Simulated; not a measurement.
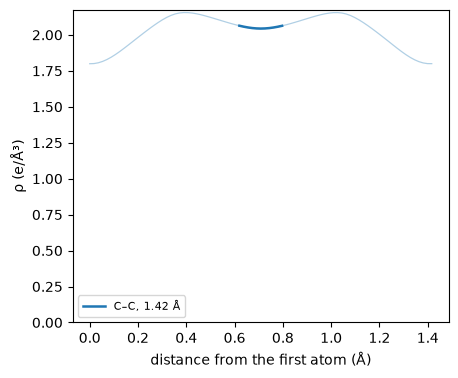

*C (slab). Valence charge density (pseudo) along straight lines between neighbouring atoms. Thin, pale parts lie inside the atomic spheres.*

Computed with DFT PBE+D3(BJ), scalar-relativistic, plane waves, PAW.

In a PAW calculation such maps are meaningful between the atoms, not at the nuclei.

### What can be read from the curves?

C–C (1.42 Å): ρ is about 2 e/Å³ halfway.

Run time: the PBE+D3(BJ) single point behind this (18 atoms in its input) took 15 s on 2 threads of Arm Neoverse V1, with a peak memory of 0.92 GiB. The host was shared with other jobs. The program was a development build.
